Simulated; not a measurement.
**A series of single points on TiSi**

System: TiSi (Pm, 2 atoms in the cell).
Method: DFT PBE, scalar-relativistic, plane waves, PAW, no spin polarisation.

The 5 runs differ only in the geometry, by a shift of atoms along one path in a fixed cell. The shift s is measured from run 3: Si2 moves along the Cartesian direction (0.71, −0.71, 0.00). The structure derives from a Materials Project entry.

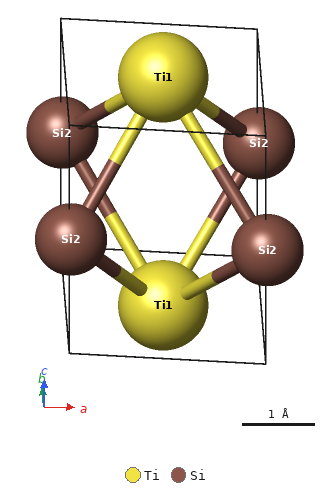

Figure 1. The structure of run 3 (ball-and-stick view of the cell of the calculation, seen at an oblique angle; atoms are numbered from 1 in the order of the input).

## Input of run 3
```yaml
crystal:
  lattice:
    - [1.8192348484, -2.1024111505, 0.0]
    - [1.8192348484, 2.1024111505, 0.0]
    - [0.0, 0.0, 3.8184701759]
  atoms:
    - { symbol: Ti, position: [0.5, 0.5, 0.0] }
    - { symbol: Si, position: [0.0090626871, 0.0006544033, 0.5] }
basis:
  ecutwfc: 420
kpoints:
  mp_grid: { grid: [22, 22, 16] }
hamiltonian:
  xc: pbe
scf:
  occupations: { method: gaussian, width: 0.15 }
output:
  forces: true
  stress: true
  eigenvalues: true
```

Run 2 differs from it as follows:
```diff
-    - { symbol: Si, position: [0.0090626871, 0.0006544033, 0.5] }
+    - { symbol: Si, position: [-0.0181253742, -0.0013088067, 0.5] }
```

## Results, with one run withheld

| run | shift s of Si2 (Å) | free energy per atom, from the lowest run given (meV) | pressure (GPa) | force along the path (eV/Å) |
| --- | --- | --- | --- | --- |
| 1 | −0.1250 | 8.06 | 0.40 | 0.344 |
| 2 | −0.0750 | ? | ? | ? |
| 3 | 0.0000 | 0.00 | 0.07 | −0.086 |
| 4 | 0.0500 | 4.30 | 0.25 | −0.258 |
| 5 | 0.0625 | 6.04 | 0.32 | −0.301 |

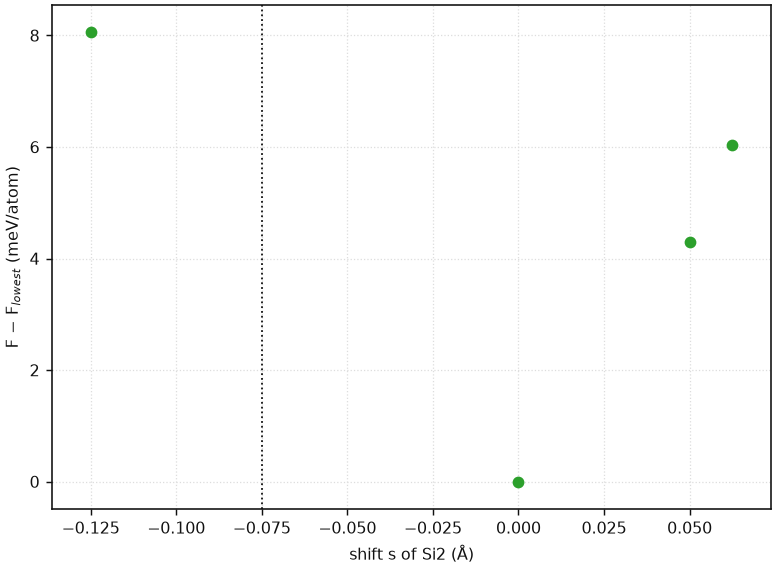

Figure 2. Free energy per atom of the runs given; the dotted line marks run 2.

What should run 2 give?

A quadratic polynomial in the coordinate, fitted to the 4 runs given, misses them by under 0.01 meV per atom. With x = s + 0.0031, it reads F = −0.12402 + 37.623 x + 859.39 x² (meV per atom). At run 2 it gives 1.61 meV per atom, and the run itself gives 1.61. The slope of the fit gives a force −dF/ds of 0.172 eV/Å along the path (summed over the atoms that move), and the printed forces give 0.172 eV/Å. The fit has its minimum at s = −0.0250 Å.

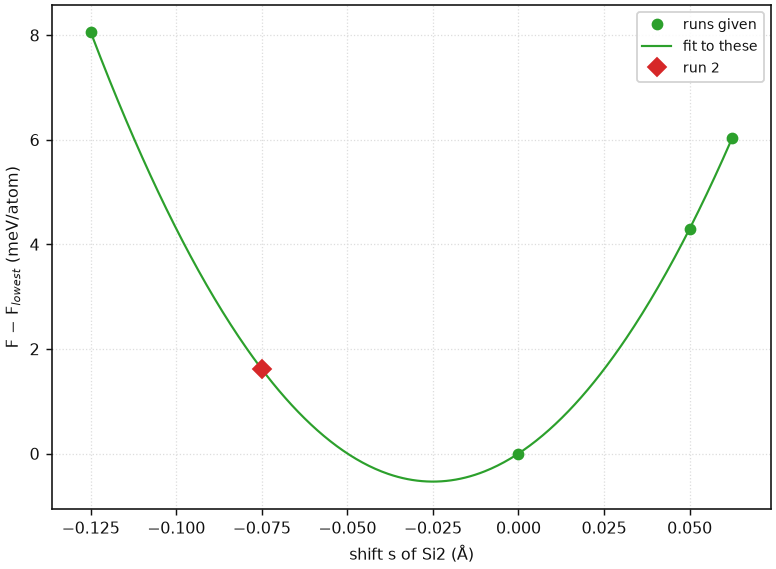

Figure 3. The fit and the withheld run.

## Output, shortened to warnings, some set-up lines, iterations and results (run 2)
```
Basis set: ecut = 420 eV, 577 PW (Γ), exchange–correlation on 40×40×54 points (8 copies of the dense FFT grid, shifted against one another)
Symmetry: 2 space group operations
k-points: 2196 of 7744 (time reversal used)
Initial density: superposition of atomic densities (neutral atoms: chi_scale 0, normalization atom), corrected by the library's trained network
[...]
SCF iter   1: F=—  HF=-3136.543036 eV  |F-HF|=—  |Δ(HF+E_count)|=         —  Δρ=4.04e-3  dr2=3.29e-3  ethr=1.77e-3  ⟨swp⟩=5.0  Hψ=139995  notcnv=0
SCF iter   2: F=—  HF=-3136.542364 eV  |F-HF|=—  |Δ(HF+E_count)|=   6.72e-4  Δρ=2.22e-3  dr2=1.21e-3  ethr=2.06e-5  ⟨swp⟩=1.2  Hψ=45197  notcnv=0
SCF iter   3: F=—  HF=-3136.542252 eV  |F-HF|=—  |Δ(HF+E_count)|=   1.12e-4  Δρ=2.51e-4  dr2=3.34e-5  ethr=7.54e-6  ⟨swp⟩=2.3  Hψ=35127  notcnv=0
SCF iter   4: F=—  HF=-3136.542197 eV  |F-HF|=—  |Δ(HF+E_count)|=   5.50e-5  Δρ=6.62e-5  dr2=1.19e-6  ethr=2.09e-7  ⟨swp⟩=2.0  Hψ=34766  notcnv=0
SCF iter   5: F=-3136.542196 eV  HF=-3136.542197 eV  |F-HF|=5.23e-8  |Δ(HF+E_count)|=   1.42e-7  Δρ=1.72e-5  dr2=8.14e-8  ethr=7.41e-9  ⟨swp⟩=2.5  Hψ=39045  notcnv=0
SCF iter   6: F=-3136.542197 eV  HF=-3136.542197 eV  |F-HF|=6.92e-10  |Δ(HF+E_count)|=   2.44e-9  Δρ=2.69e-6  dr2=2.11e-9  ethr=5.09e-10  ⟨swp⟩=2.7  Hψ=86498  notcnv=0
SCF 1 converged in 6 iterations: F = -3136.542197 eV  dr2 = 2.11e-9
SCF converged after 6 iterations
Free energy (F): -3136.542197 eV
Harris-Foulkes:  -3136.542197 eV  (|F-HF|=6.92e-10)
Internal energy: -3136.528929 eV  (E = F + TS)
E sigma→0 (E₀):  -3136.535563 eV
Entropy (-TS):   -0.013268 eV (-6.634 meV/atom)
Fermi energy:    13.415172 eV
--- Per-component energies (eV) ---
  E_band       = -127.971749
  E_kinetic    = 316.812260
  E_local      = -959.341126  (includes V_loc(G=0)·N_el)
  E_nonlocal   = 33.858873
  E_hartree    = 413.179315
  E_xc         = -154.734919
  E_vxc        = -171.536384  (∫ρ·V_xc dr)
  E_paw        = -1560.779720  (= ΣΔE_a)
  E_vpaw       = -174.125022  (= ΣTr[D̂ρ^β])
  E_aug_tail   = 0.000142  (compensation charges beyond the density's cutoff)
  E_ewald      = -1225.523752
  E_smearing   = -0.013268  (= −TS)
  E_closure    = 0.000000  (closes the sum)
  Σ components = -3136.542197   (vs F -3136.542197, Δ=0.00e0)
--- Forces (eV/Å), atoms counted from 1 ---
  atom   1  Ti    -0.20777089     0.03522060     0.00000000
  atom   2  Si     0.20777015    -0.03522057     0.00000000
  max |Σ_I F_I| component: 7.34e-7 eV/Å
--- Stress (GPa, compression-positive) ---
        0.243573       0.013885       0.000000
        0.013885       0.159093       0.000000
        0.000000       0.000000       0.013306
  P = ⅓ Tr σ = 0.1387 GPa (1.387 kbar)
```

Timing: 5 timed runs behind this (PBE single point; inputs of 2 atoms) needed 75 to 79 s of wall time each (median 79 s), on one thread (processor not recorded). The program was a development build.
